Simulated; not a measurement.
## Geometry relaxation of Ir4O (part 1 of 2)

The run: geometry relaxation of Ir4O (slab, 5 atoms in the cell). Method and program: DFT PBE, scalar-relativistic, plane waves, PAW, PAW set soft_1, no spin polarisation.

The structure derives from an entry of the Crystallography Open Database. The input holds or restrains some coordinates.

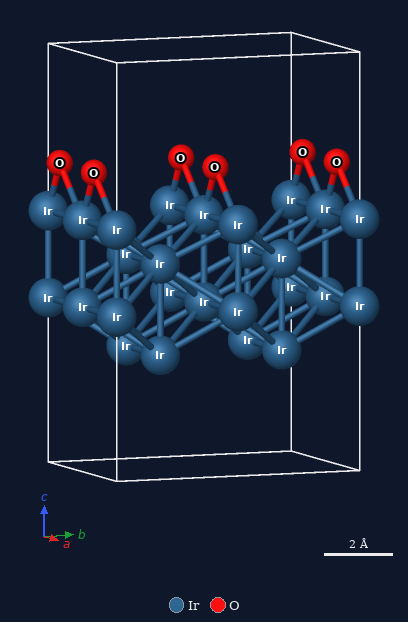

Figure 1. The input geometry (ball-and-stick view of the 2 × 2 repeat of the cell, with the vacuum cut short, seen slightly off an axis). An atom can appear more than once, as a periodic image.

Summary:

| quantity | value |
| --- | --- |
| outcome | converged under the restraints of the input |
| electrons treated | 74 |
| free energy | −48309.6179 eV |
| work function, top face | 6.88 eV |
| work function, bottom face | 5.13 eV |
| Fermi energy | 3.174 eV |
| gap on the k-point mesh | none (metallic) |
| final volume | 206.12 Å³ |
| work function (upper face) | 6.88 eV |
| largest force (length of the vector) at the end, held atoms and coordinates included | 1.855 eV/Å |
| hardware | 2 threads of Arm Neoverse N1, 98 GiB of memory available, shared host |
| wall time | 63 s (CPU time 2.1 min) |
| peak memory | 0.51 GiB |

Notes:

Warnings of the run: the exchange-correlation potential is rough where the density is thin. Spin–orbit coupling is left out, which matters for Ir.

Input file:
```yaml
crystal:
  lattice:
    - [2.7367600872, 0.0, 0.0]
    - [0.0, 3.8703632323, 0.0]
    - [0.0, 0.0, 19.459943374]
  atoms:
    - { symbol: Ir, position: [0.5, 0.5, 0.205550444] }
    - { symbol: Ir, position: [0.0, 0.0, 0.2758682253] }
    - { symbol: Ir, position: [0.5, 0.5, 0.3454282602] }
    - { symbol: Ir, position: [0.0, 0.0, 0.4090424736] }
    - { symbol: O, position: [0.3333333333, 0.0, 0.4868559094] }
basis:
  ecutwfc: 420
kpoints:
  mp_grid: { grid: [10, 7, 1] }
hamiltonian:
  xc: pbe
  pseudopotentials: { kind: paw, paw: { folder: soft_1 } }
scf:
  occupations: { method: gaussian, width: 0.1 }
output:
  forces: true
  eigenvalues: true
  write_density: true
  write_potential: true
  elf: true
  volumetric_format: npy
relax:
  adjacent_minimum: "off"
  f_tol: 0.025
  max_steps: 16
  constraints: [{ sites: [0, 1, 2, 3] }, { sites: [4], fix: xy }]
efield:
  axis: 3
  dipole_correction: true
  ramp_width: 0.04
```

Command:
```bash
dft run input.yaml --threads 2 --pin off --max-ram 6144MiB --backend cpu --events-out ev --progress --plain --runs-dir out
```

Output:
```
Engine: dft, aarch64-unknown-linux-gnu
Pseudopotentials: kind: paw
Pseudopotential: Ir, paw, valence charge 17, recommended cutoff 420 eV (normal), [file]
Pseudopotential: O, paw, valence charge 6, recommended cutoff 420 eV (normal), [file]
Functional definition: PBE
  parameter kappa = 0.804
  parameter beta = 0.06672455060314922
  exchange = pbe_x(kappa = kappa, mu = beta*pi^2/3)
  correlation = pbe_c(beta = beta)
Crystal: 5 atoms, lattice volume = 206.125 Å³
Basis set: ecut = 420 eV, 4053 PW (Γ), exchange–correlation on 40×54×270 points (8 copies of the dense FFT grid, shifted against one another)
Bands: 45, of which v1, the nominal top of the filled ones, is band 37 counted from 1 (36 counted from 0)
Symmetry: 2 space group operations
Space group: Pm (ITA 6), of the structure as read, at distance tolerance 5.9e-5 Å
k-points: 24 of 70 (time reversal used)
Non-local potential: Ir, projectors of the file, l = 0: 3, l = 1: 2, l = 2: 2, l = 3: 1
Non-local potential: O, projectors of the file, l = 0: 2, l = 1: 2, l = 2: 1
PAW form: soft (Blöchl's): semilocal exchange-correlation on the pseudo side does not see the compensation charge
PAW one-centre angular grid: Ir, 590 points (default); XC on 64 Gauss nodes
PAW one-centre angular grid: O, 110 points (default); XC on 64 Gauss nodes
Initial density: superposition of atomic densities (neutral atoms: chi_scale 0, normalization atom)
Initial wavefunctions: pseudopotential atomic-orbital guess
Functional: x = pbe(κ = 0.804, μ = 0.2195149727645171), c = pbe(β = 0.06672455060314922)
SCF iter   1: F=—  HF=-48311.309446 eV  |F-HF|=—  |Δ(HF+E_count)|=         —  Δρ=6.08e-2  dr2=1.06e1  ethr=3.10e-3  p=0.000 e·Å  D=3.00e-7 V/Å  ΔV_dip=-0.00 eV  dr2_dipole=4.97e-2  V_vac-E_F(+/−)=6.51/6.51 eV  ⟨swp⟩=8.7  Hψ=5036  notcnv=0
efield: sawtooth ramp at fractional position 0.8262 (placed from the atoms, in the widest stretch of the axis that holds none; the zero of the levels goes with the place), width 0.0400; the density the first Hamiltonian is built on has a dipole p = 0.000 e·Å; the dipole correction subtracts the counter field D = 3.00e-7 V/Å, which shifts the + side's vacuum level by -0.00 eV against the − side's; the planar-averaged density in the ramp window peaks in size at 6.4e-7 e/Å³
preconditioner: auto → LDOS  [metal: Δε(μ)=0.039 eV  Ē_g=7.200 eV  σ=0.100 eV  W_gap=0.22  n_scr=38 (ndim 8)  ℏωp=16.8 eV  f_vac=0.590  D(μ)=5.58/eV (n_scr^D=30)  β→1.0]
SCF iter   2: F=—  HF=-48310.647423 eV  |F-HF|=—  |Δ(HF+E_count)|=   6.62e-1  Δρ=5.67e-2  dr2=1.01e1  ethr=3.10e-3  p=-0.116 e·Å  D=-1.02e-1 V/Å  ΔV_dip=1.98 eV  dr2_dipole=2.24e0  V_vac-E_F(+/−)=7.02/5.04 eV  ⟨swp⟩=3.2  Hψ=2820  notcnv=0  defer=50
SCF iter   3: F=—  HF=-48309.714042 eV  |F-HF|=—  |Δ(HF+E_count)|=   9.33e-1  Δρ=1.46e-2  dr2=2.48e0  ethr=3.10e-3  p=-0.046 e·Å  D=-4.03e-2 V/Å  ΔV_dip=0.79 eV  dr2_dipole=1.05e0  V_vac-E_F(+/−)=6.47/5.69 eV  ⟨swp⟩=3.2  Hψ=1945  notcnv=0  defer=48
SCF iter   4: F=—  HF=-48309.644037 eV  |F-HF|=—  |Δ(HF+E_count)|=   7.00e-2  Δρ=7.32e-3  dr2=3.20e-1  ethr=3.10e-3  p=-0.070 e·Å  D=-6.11e-2 V/Å  ΔV_dip=1.19 eV  dr2_dipole=1.23e-1  V_vac-E_F(+/−)=6.70/5.51 eV  ⟨swp⟩=1.0  Hψ=1211  notcnv=0  defer=47
SCF iter   5: F=—  HF=-48309.616933 eV  |F-HF|=—  |Δ(HF+E_count)|=   2.71e-2  Δρ=1.41e-3  dr2=1.36e-2  ethr=4.33e-4  p=-0.091 e·Å  D=-7.96e-2 V/Å  ΔV_dip=1.55 eV  dr2_dipole=1.98e-3  V_vac-E_F(+/−)=6.79/5.24 eV  ⟨swp⟩=2.0  Hψ=1557  notcnv=0  defer=47
SCF iter   6: F=—  HF=-48309.617232 eV  |F-HF|=—  |Δ(HF+E_count)|=   2.99e-4  Δρ=6.26e-4  dr2=1.14e-3  ethr=1.83e-5  p=-0.098 e·Å  D=-8.56e-2 V/Å  ΔV_dip=1.67 eV  dr2_dipole=8.43e-5  V_vac-E_F(+/−)=6.86/5.19 eV  ⟨swp⟩=2.0  Hψ=1532  notcnv=0  defer=47
SCF iter   7: F=—  HF=-48309.617160 eV  |F-HF|=—  |Δ(HF+E_count)|=   7.17e-5  Δρ=1.80e-4  dr2=2.20e-4  ethr=1.54e-6  p=-0.099 e·Å  D=-8.72e-2 V/Å  ΔV_dip=1.70 eV  dr2_dipole=5.59e-6  V_vac-E_F(+/−)=6.86/5.16 eV  ⟨swp⟩=2.3  Hψ=1612  notcnv=0  defer=48
SCF iter   8: F=—  HF=-48309.617145 eV  |F-HF|=—  |Δ(HF+E_count)|=   1.48e-5  Δρ=8.06e-5  dr2=2.15e-5  ethr=2.97e-7  p=-0.100 e·Å  D=-8.77e-2 V/Å  ΔV_dip=1.71 eV  dr2_dipole=1.13e-6  V_vac-E_F(+/−)=6.86/5.15 eV  ⟨swp⟩=2.3  Hψ=1452  notcnv=0  defer=48
SCF iter   9: F=-48309.617148 eV  HF=-48309.617150 eV  |F-HF|=2.08e-6  |Δ(HF+E_count)|=   5.00e-6  Δρ=3.33e-5  dr2=5.46e-6  ethr=2.11e-8  p=-0.100 e·Å  D=-8.82e-2 V/Å  ΔV_dip=1.72 eV  dr2_dipole=7.73e-8  V_vac-E_F(+/−)=6.85/5.14 eV  ⟨swp⟩=23.0  Hψ=11202  notcnv=0
SCF 1 converged in 9 iterations: F = -48309.617148 eV  dr2 = 5.46e-6
  greatest PAW one-centre occupation: 1.000 electrons in one spin orbital (limit 2), on the Ir atom at site 3 (counted from 0), in its partial waves of l = 0
relax step   1: F+E_penalty+E_count = -48309.61714837 eV  Δ(F+E_penalty+E_count) = +0.000e0 eV  max|allowed force component| = 2.228e-1 eV/Å  Δτ_max = 0.0000 Å  (9 SCF iters, dr2 threshold 1.56e-5 eV, accepted)
Initial density: handed on by an earlier stage of this run
Initial wavefunctions: those handed on with the density
iter 1 solved again at ethr=1.33e-6 eV; its pass at ethr=3.10e-3 eV (dr2=9.87e-4 eV) is discarded
SCF iter   1: F=—  HF=-48309.618006 eV  |F-HF|=—  |Δ(HF+E_count)|=         —  Δρ=4.26e-4  dr2=9.78e-4  ethr=1.33e-6  p=-0.100 e·Å  D=-8.82e-2 V/Å  ΔV_dip=1.72 eV  dr2_dipole=3.64e-4  V_vac-E_F(+/−)=6.85/5.14 eV  ⟨swp⟩=2.0  Hψ=2976  notcnv=0  defer=1
efield: sawtooth ramp at fractional position 0.8262 (handed on by an earlier solve), width 0.0400; the density the first Hamiltonian is built on has a dipole p = -0.100 e·Å; the dipole correction subtracts the counter field D = -8.82e-2 V/Å, which shifts the + side's vacuum level by +1.72 eV against the − side's; the planar-averaged density in the ramp window peaks in size at 1.5e-6 e/Å³
preconditioner: auto → LDOS  [metal: Δε(μ)=0.017 eV  Ē_g=6.838 eV  σ=0.100 eV  W_gap=0.09  n_scr=38 (ndim 8)  ℏωp=16.8 eV  f_vac=0.599  D(μ)=6.25/eV (n_scr^D=42)  β→1.0]
SCF iter   2: F=—  HF=-48309.617917 eV  |F-HF|=—  |Δ(HF+E_count)|=   8.97e-5  Δρ=1.81e-4  dr2=1.15e-4  ethr=1.32e-6  p=-0.103 e·Å  D=-9.03e-2 V/Å  ΔV_dip=1.76 eV  dr2_dipole=4.05e-5  V_vac-E_F(+/−)=6.89/5.13 eV  ⟨swp⟩=2.0  Hψ=1516  notcnv=0  defer=1
iter 3 did not close the SCF: its close was put off until two iterations running show no level that it waits for move by more than its bar (scf_convergence_deferred on its scf_iter line)
SCF iter   3: F=-48309.617915 eV  HF=-48309.617915 eV  |F-HF|=2.75e-7  |Δ(HF+E_count)|=   1.68e-6  Δρ=2.77e-5  dr2=1.79e-6  ethr=4.19e-9  p=-0.102 e·Å  D=-8.97e-2 V/Å  ΔV_dip=1.75 eV  dr2_dipole=5.92e-8  V_vac-E_F(+/−)=6.88/5.13 eV  ⟨swp⟩=18.3  Hψ=11398  notcnv=0
SCF iter   4: F=-48309.617916 eV  HF=-48309.617916 eV  |F-HF|=9.74e-9  |Δ(HF+E_count)|=   5.65e-7  Δρ=1.23e-5  dr2=4.34e-7  ethr=2.41e-9  p=-0.102 e·Å  D=-8.98e-2 V/Å  ΔV_dip=1.75 eV  dr2_dipole=7.92e-9  V_vac-E_F(+/−)=6.88/5.13 eV  ⟨swp⟩=12.5  Hψ=9648  notcnv=0
SCF 2 converged in 4 iterations: F = -48309.617916 eV  dr2 = 4.34e-7
relax step   2: F+E_penalty+E_count = -48309.61791556 eV  Δ(F+E_penalty+E_count) = -7.672e-4 eV  max|allowed force component| = 3.979e-2 eV/Å  Δτ_max = 0.0058 Å  (4 SCF iters, dr2 threshold 3.10e-6 eV, accepted)
SCF iter   1: F=—  HF=-48309.618169 eV  |F-HF|=—  |Δ(HF+E_count)|=         —  Δρ=9.70e-5  dr2=5.25e-5  ethr=6.35e-7  p=-0.102 e·Å  D=-8.98e-2 V/Å  ΔV_dip=1.75 eV  dr2_dipole=1.82e-5  V_vac-E_F(+/−)=6.88/5.13 eV  ⟨swp⟩=2.0  Hψ=1695  notcnv=0
efield: sawtooth ramp at fractional position 0.8262 (handed on by an earlier solve), width 0.0400; the density the first Hamiltonian is built on has a dipole p = -0.102 e·Å; the dipole correction subtracts the counter field D = -8.98e-2 V/Å, which shifts the + side's vacuum level by +1.75 eV against the − side's; the planar-averaged density in the ramp window peaks in size at 1.5e-6 e/Å³
preconditioner: auto → LDOS  [metal: Δε(μ)=0.017 eV  Ē_g=6.835 eV  σ=0.100 eV  W_gap=0.09  n_scr=38 (ndim 8)  ℏωp=16.8 eV  f_vac=0.599  D(μ)=6.25/eV (n_scr^D=42)  β→1.0]
SCF iter   2: F=—  HF=-48309.617941 eV  |F-HF|=—  |Δ(HF+E_count)|=   2.29e-4  Δρ=4.50e-5  dr2=8.80e-6  ethr=7.09e-8  p=-0.103 e·Å  D=-9.02e-2 V/Å  ΔV_dip=1.76 eV  dr2_dipole=2.52e-6  V_vac-E_F(+/−)=6.89/5.13 eV  ⟨swp⟩=2.0  Hψ=1748  notcnv=0
SCF iter   3: F=—  HF=-48309.617941 eV  |F-HF|=—  |Δ(HF+E_count)|=   5.41e-7  Δρ=6.72e-6  dr2=2.10e-7  ethr=1.19e-8  p=-0.103 e·Å  D=-9.01e-2 V/Å  ΔV_dip=1.75 eV  dr2_dipole=2.50e-8  V_vac-E_F(+/−)=6.88/5.13 eV  ⟨swp⟩=2.0  Hψ=1521  notcnv=0
SCF iter   4: F=-48309.617941 eV  HF=-48309.617941 eV  |F-HF|=1.23e-8  |Δ(HF+E_count)|=   1.11e-7  Δρ=3.10e-6  dr2=3.97e-8  ethr=1.35e-10  p=-0.103 e·Å  D=-9.01e-2 V/Å  ΔV_dip=1.75 eV  dr2_dipole=3.78e-10  V_vac-E_F(+/−)=6.88/5.13 eV  ⟨swp⟩=16.2  Hψ=9355  notcnv=0
SCF 3 converged in 4 iterations: F = -48309.617941 eV  dr2 = 3.97e-8
relax step   3: F+E_penalty+E_count = -48309.61794120 eV  Δ(F+E_penalty+E_count) = -2.564e-5 eV  max|allowed force component| = 1.492e-4 eV/Å  Δτ_max = 0.0013 Å  (4 SCF iters, accepted)
```

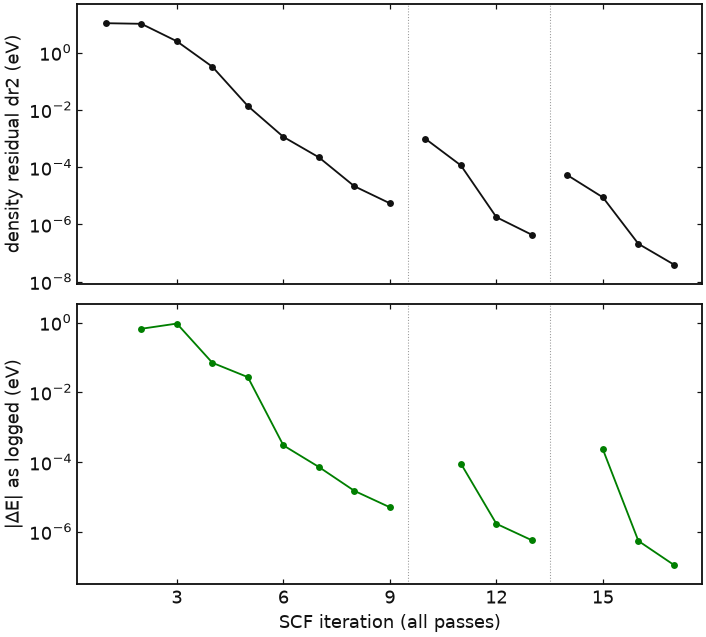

Figure 2. Convergence of the self-consistent field: density residual dr2 and size of the energy change against the SCF iteration. The dotted lines part the SCF passes of the relaxation: geometry steps, rejected trials and re-solves on a re-selected basis. The passes take 9, 4 and 4 iterations.

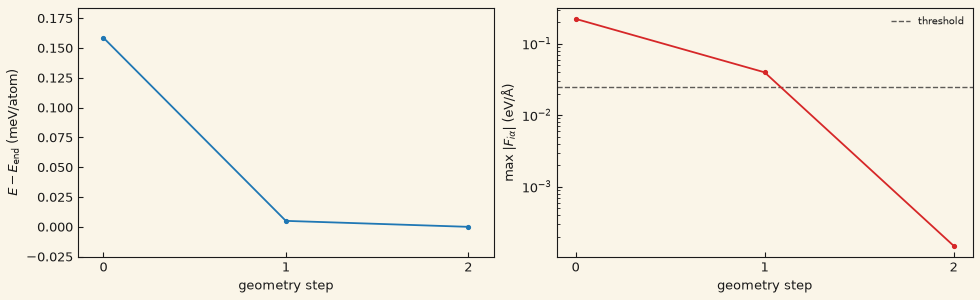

Figure 3. Progress of the restrained relaxation, step by step (the first geometry is step 0 here and step 1 in the log). Over 2 geometry steps the energy falls by 0.2 meV per atom. The largest force component left free by the constraints goes from 0.22 to 0.00015 eV/Å. The largest move is that of O5, 0.007 Å. Ir stays in place. The cell stays as it was. Among the contacts that change: Ir4–O5 1.768 → 1.774 Å. (Atoms are counted from 1 in the order of the input.)
